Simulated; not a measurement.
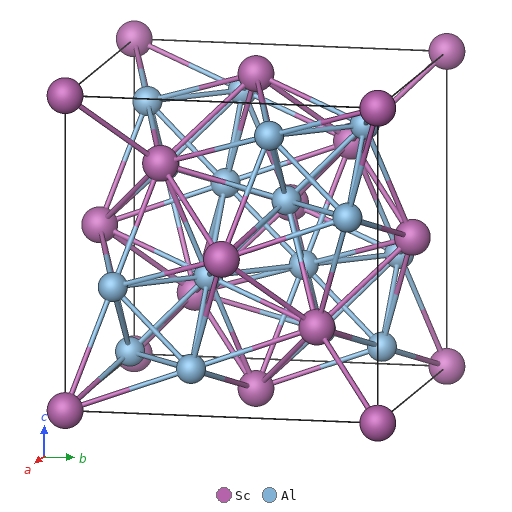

System: ScAl₂, space group Fd-3m (No. 227). The picture shows the conventional cell.

Structure:
```
CELL_PARAMETERS angstrom
0.00000 3.76340 3.76340
3.76340 0.00000 3.76340
3.76340 3.76340 0.00000
ATOMIC_POSITIONS crystal
Sc 0.50000 0.50000 0.50000
Sc 0.75000 0.75000 0.75000
Al 0.12500 0.12500 0.12500
Al 0.62500 0.12500 0.12500
Al 0.12500 0.62500 0.12500
Al 0.12500 0.12500 0.62500
```

Calculation: third-order Birch-Murnaghan fit to density functional energies at scaled volumes of the given relaxed cell, shape and atoms relaxed at each volume (as far as symmetry leaves them free); energies count from the fitted minimum; plane waves with PAW datasets, Γ-centred k mesh. Level: PBEsol, no spin polarisation.

| setting | value |
| --- | --- |
| wave cutoff | 420 eV |
| k mesh | 8×8×8 |
| occupations | Gaussian |
| smearing width | 0.1 eV |

Describe the result: the energy above the minimum and pressure against volume. The volume takes the values 15.635, 16.168, 16.701, 17.234, 17.767, 18.300, 18.833, 19.544 Å³/atom.

A third-order Birch–Murnaghan fit gives V0 = 17.76 Å³/atom, B0 = 92.2 GPa and B′ = 4.0. The energy above the minimum is 90.7 meV/atom at volume 15.635 Å³/atom and 43.8 meV/atom at 19.544 Å³/atom; the lowest computed point is at volume 17.767 Å³/atom (0.0 meV/atom), and no other minimum shows. The pressure falls from 15.21 GPa at volume 15.635 Å³/atom to −7.24 GPa at 19.544 Å³/atom, and changes sign near 17.77 Å³/atom. The solid is metallic at every point.

```json
{"volume (Å³/atom)": "15.635", "energy above the minimum (meV/atom)": "90.7", "pressure (GPa)": "15.21"}
{"volume (Å³/atom)": "16.168", "energy above the minimum (meV/atom)": "48.2", "pressure (GPa)": "10.50"}
{"volume (Å³/atom)": "16.701", "energy above the minimum (meV/atom)": "20.2", "pressure (GPa)": "6.45"}
{"volume (Å³/atom)": "17.234", "energy above the minimum (meV/atom)": "4.7", "pressure (GPa)": "2.98"}
{"volume (Å³/atom)": "17.767", "energy above the minimum (meV/atom)": "0.0", "pressure (GPa)": "-0.01"}
{"volume (Å³/atom)": "18.300", "energy above the minimum (meV/atom)": "4.5", "pressure (GPa)": "-2.58"}
{"volume (Å³/atom)": "18.833", "energy above the minimum (meV/atom)": "16.9", "pressure (GPa)": "-4.78"}
{"volume (Å³/atom)": "19.544", "energy above the minimum (meV/atom)": "43.8", "pressure (GPa)": "-7.24"}
```

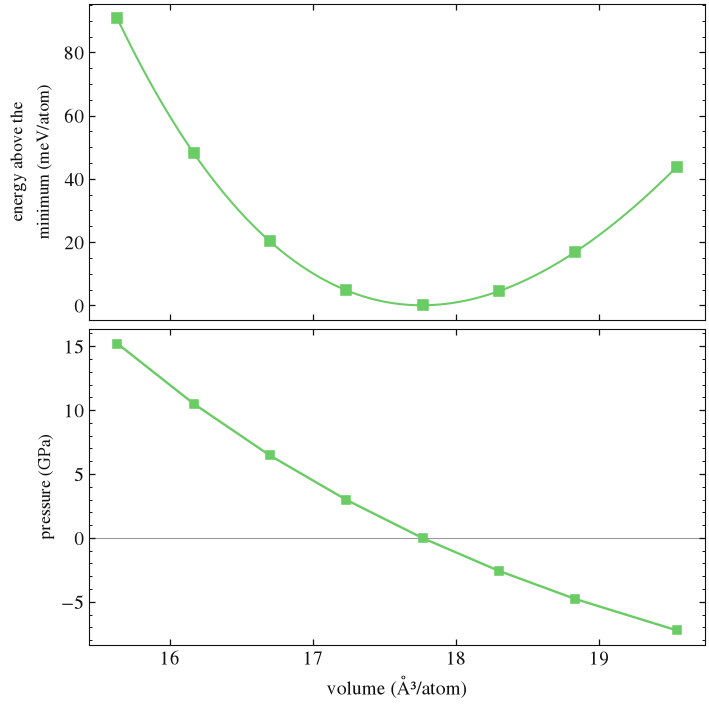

Wall-clock times with 6 atoms in the input, where recorded: PBEsol single point (7 runs), 1.4 to 7.3 s each; PBEsol cell relaxation, 6.1 s. They ran on one thread of AMD EPYC 9R45 (Zen 5) or Intel Xeon Platinum 8259CL (Skylake/Cascade Lake). Launch command: `dft run input.yaml --threads 1 --pin off --max-ram 2560MiB --backend cpu --events-out ev --progress --plain --runs-dir out`. Each time covers all that its run computed. The hosts were shared, and the program was a development build.
